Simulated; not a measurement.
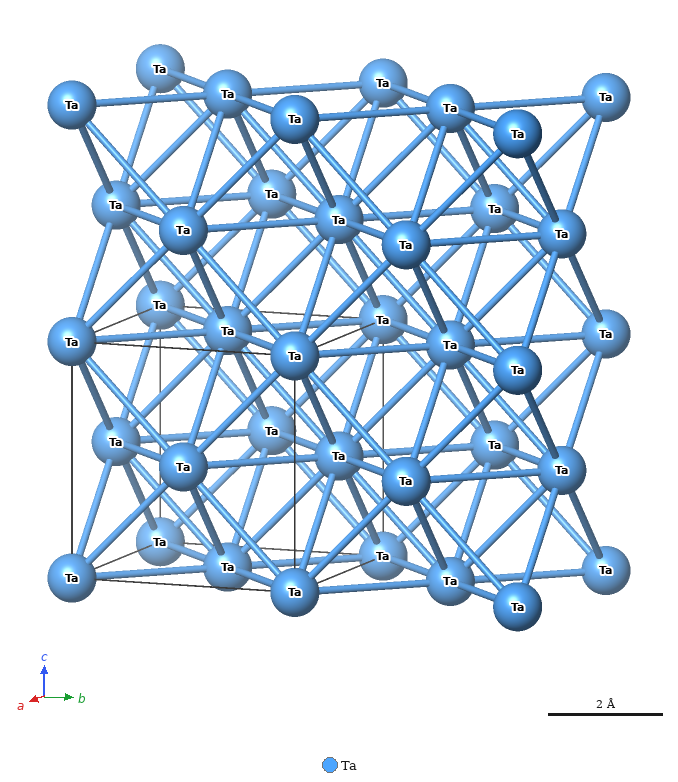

Figure 1. The structure as given in the input (ball-and-stick view of the cell 4 times as large as that of the calculation, set on its symmetry axes, repeated 1 × 2 × 2, seen slightly off an axis). An atom can appear more than once, as a periodic image. Near neighbours in the periodic cell (some may lie outside the picture): Ta has 12 Ta at 2.98 Å.

Single-point calculation, with input and output: Ta

The run: single-point calculation of Ta (1 atom in the cell). Method and program: DFT PBEsol, scalar-relativistic, plane waves, PAW, no spin polarisation.

The structure derives from an entry of the Crystallography Open Database.

What the program printed:
```
Engine: dft, x86_64-unknown-linux-gnu
Pseudopotentials: kind: paw
Pseudopotential: Ta, paw, valence charge 13, recommended cutoff 420 eV (normal), Ta.paw
Functional definition: PBEsol
  exchange = pbesol_x
  correlation = pbesol_c
Crystal: 1 atoms, lattice volume = 18.788 Å³
Basis set: ecut = 420 eV, 339 PW (Γ), exchange–correlation on 40×40×40 points (8 copies of the dense FFT grid, shifted against one another)
Bands: 11, of which v1, the nominal top of the filled ones, is band 7 counted from 1 (6 counted from 0)
Symmetry: 48 space group operations
Space group: Fm-3m (ITA 225), of the structure as read, at distance tolerance 2.7e-5 Å
k-points: 256 of 8000
Non-local potential: Ta, projectors of the file, l = 0: 3, l = 1: 2, l = 2: 2, l = 3: 1
PAW form: soft (Blöchl's): semilocal exchange-correlation on the pseudo side does not see the compensation charge
PAW frozen core: Ta, regenerated for the run's functional, and the local potential with it (the file was generated under x = pbe(κ = 0.804, μ = 0.2195149727645171), c = pbe(β = 0.06672455060314922))
PAW one-centre angular grid: Ta, 590 points (default); XC on 64 Gauss nodes
Initial density: superposition of atomic densities (neutral atoms: chi_scale 0, normalization atom), corrected by the library's trained network
Initial wavefunctions: pseudopotential atomic-orbital guess
Functional: x = pbesol(κ = 0.804, μ = 0.12345679012345678), c = pbesol(β = 0.046)
SCF iter   1: F=—  HF=-9806.229607 eV  |F-HF|=—  |Δ(HF+E_count)|=         —  Δρ=2.65e-3  dr2=5.24e-4  ethr=1.77e-3  ⟨swp⟩=5.1  Hψ=15607  notcnv=0
preconditioner: auto → none  [metal: Δε(μ)=0.001 eV  Ē_g=7.826 eV  σ=0.150 eV  W_gap=0.00  n_scr=0 (ndim 8)  ℏωp=19.2 eV  f_vac=0.000  D(μ)=1.19/eV (n_scr^D=14)]
SCF iter   2: F=—  HF=-9806.229476 eV  |F-HF|=—  |Δ(HF+E_count)|=   1.31e-4  Δρ=1.36e-3  dr2=1.01e-4  ethr=4.03e-6  ⟨swp⟩=2.2  Hψ=6196  notcnv=0
SCF iter   3: F=—  HF=-9806.229533 eV  |F-HF|=—  |Δ(HF+E_count)|=   5.77e-5  Δρ=1.85e-4  dr2=1.74e-6  ethr=7.80e-7  ⟨swp⟩=1.1  Hψ=2834  notcnv=0
SCF iter   4: F=—  HF=-9806.229534 eV  |F-HF|=—  |Δ(HF+E_count)|=   8.37e-7  Δρ=3.95e-5  dr2=7.87e-8  ethr=1.34e-8  ⟨swp⟩=2.5  Hψ=4154  notcnv=0
iter 5 did not close the SCF: its close was put off for the readings that it lacked (scf_convergence_deferred on its scf_iter line)
SCF iter   5: F=-9806.229534 eV  HF=-9806.229534 eV  |F-HF|=8.08e-10  |Δ(HF+E_count)|=   1.15e-8  Δρ=4.52e-6  dr2=1.81e-9  ethr=6.06e-10  ⟨swp⟩=2.1  Hψ=4304  notcnv=0
SCF iter   6: F=-9806.229534 eV  HF=-9806.229534 eV  |F-HF|=9.46e-11  |Δ(HF+E_count)|=  6.02e-10  Δρ=1.46e-6  dr2=1.62e-10  ethr=1.39e-11  ⟨swp⟩=5.5  Hψ=12748  notcnv=0
SCF 1 converged in 6 iterations: F = -9806.229534 eV  dr2 = 1.62e-10
  greatest PAW one-centre occupation: 1.000 electrons in one spin orbital (limit 2), on the Ta atom at site 0 (counted from 0), in its partial waves of l = 0
SCF converged after 6 iterations
Free energy (F): -9806.229534 eV
Harris-Foulkes:  -9806.229534 eV  (|F-HF|=9.46e-11)
Internal energy: -9806.216147 eV  (E = F + TS)
E sigma→0 (E₀):  -9806.222840 eV
Entropy (-TS):   -0.013388 eV (-13.388 meV/atom)
Fermi energy:    17.959885 eV
--- Per-component energies (eV) ---
  E_band       = -117.001419
  E_kinetic    = 364.619715
  E_local      = -573.917571  (includes V_loc(G=0)·N_el)
  E_nonlocal   = 16.827319
  E_hartree    = 196.564239
  E_xc         = -216.377890
  E_vxc        = -203.009099  (∫ρ·V_xc dr)
  E_paw        = -8272.173529  (= ΣΔE_a)
  E_vpaw       = -114.650329  (= ΣTr[D̂ρ^β])
  E_aug_tail   = 0.000158  (compensation charges beyond the density's cutoff)
  E_ewald      = -1321.972233
  E_core_change = 0.213646  (= ΣΔE_core)
  E_smearing   = -0.013388  (= −TS)
  E_closure    = 0.000000  (closes the sum)
  Σ components = -9806.229534   (vs F -9806.229534, Δ=0.00e0)
--- Forces (eV/Å), atoms counted from 1 ---
  atom   1  Ta     0.00000000     0.00000000     0.00000000
  max |Σ_I F_I| component: 8.63e-32 eV/Å
--- Stress (GPa, compression-positive) ---
       -5.921945       0.000000       0.000000
        0.000000      -5.921945       0.000000
        0.000000      -0.000000      -5.921945
  P = ⅓ Tr σ = -5.9219 GPa (-59.219 kbar)
--- Band table (eV; the first three rows and the last of 256) ---
  k-point 0: bands = ["-49.5786", "-15.5772", "-15.5772", "-15.5772", "9.8442", "18.3991", "18.3991", "18.3991", "21.3868", "21.3868", "30.1461"]
  k-point 1: bands = ["-49.5764", "-15.6040", "-15.5806", "-15.5806", "9.9446", "18.3108", "18.4478", "18.4478", "21.3382", "21.3382", "30.3561"]
  k-point 2: bands = ["-49.5702", "-15.6811", "-15.5904", "-15.5904", "10.2382", "18.0750", "18.5788", "18.5788", "21.2206", "21.2206", "30.9318"]
  k-point 255: bands = ["-49.4608", "-16.2466", "-16.2466", "-15.9607", "15.2012", "16.8079", "16.8079", "19.9150", "24.4472", "27.6838", "28.2151"]
```

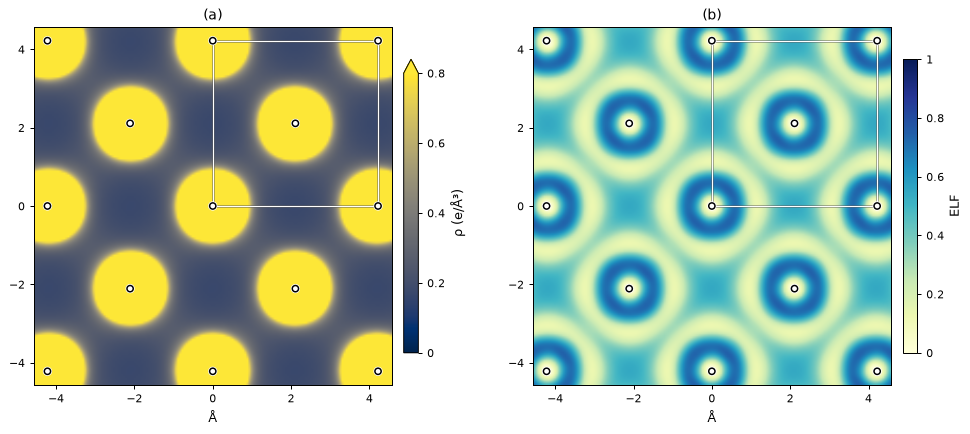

Figure 2. (a) valence electron density; (b) electron localisation function on the (010) plane of the conventional cell. Circles mark the nuclei in the plane (Ta). Atoms in the plane: Ta. Ta–Ta (2.98 Å): ρ at the midpoint is about 0.27 e/Å³; the ELF is about 0.30 at the midpoint (no shared electron pair). Away from the nuclei the density in this plane falls to 0.17 e/Å³ at its lowest.5. The strong features right at Ta lie inside the PAW spheres (semicore, d or f shells) and say nothing about bonding. In a PAW calculation such maps are meaningful between the atoms, not at the nuclei.

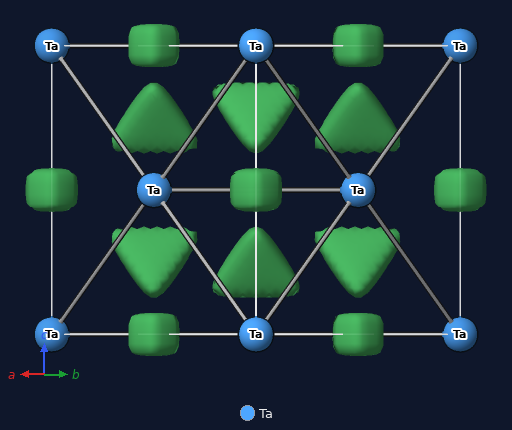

Figure 3. Isosurface of the ELF at 0.5 (green), seen along [110]. Core shells and regions of very low density are left out. Sticks mark near contacts. The outline is the cell set on symmetry axes. Profiles from the grid: Ta–Ta (2.98 Å): the ELF is about 0.30 at the midpoint; no localised pair between them.

This output came from the following input.

Input file:
```yaml
crystal:
  lattice:
    - [0.0, 2.11, 2.11]
    - [2.11, 0.0, 2.11]
    - [2.11, 2.11, 0.0]
  atoms:
    - { symbol: Ta, position: [0.0, 0.0, 0.0] }
basis:
  ecutwfc: 420
kpoints:
  mp_grid: { grid: [20, 20, 20] }
hamiltonian:
  xc: pbesol
scf:
  occupations: { method: gaussian, width: 0.15 }
output:
  forces: true
  stress: true
  eigenvalues: true
  write_density: true
  write_potential: true
  elf: true
  volumetric_format: npy
```

Command:
```bash
dft run input.yaml --threads 1 --pin off --max-ram 2560MiB --backend cpu --events-out ev --progress --plain --runs-dir out
```

Results in brief:

```json
{"quantity": "outcome", "value": "converged"}
{"quantity": "space group (tolerance 0.01 Å)", "value": "Fm-3m (225)"}
{"quantity": "electrons treated", "value": "13"}
{"quantity": "free energy", "value": "−9806.2295 eV"}
{"quantity": "Fermi energy", "value": "17.960 eV"}
{"quantity": "gap on the k-point mesh", "value": "none (metallic)"}
{"quantity": "pressure", "value": "−5.92 GPa"}
{"quantity": "largest force (length of the vector)", "value": "under 0.001 eV/Å"}
{"quantity": "hardware", "value": "1 thread of Intel Xeon @ 2.70GHz, 189 GiB of memory available, shared host"}
{"quantity": "wall time", "value": "4.2 s"}
{"quantity": "peak memory", "value": "0.35 GiB"}
```

Remarks:

Spin–orbit coupling is left out, which matters for Ta. The cell is under a tension of 5.9 GPa at this level, so it is not at its volume of zero pressure.
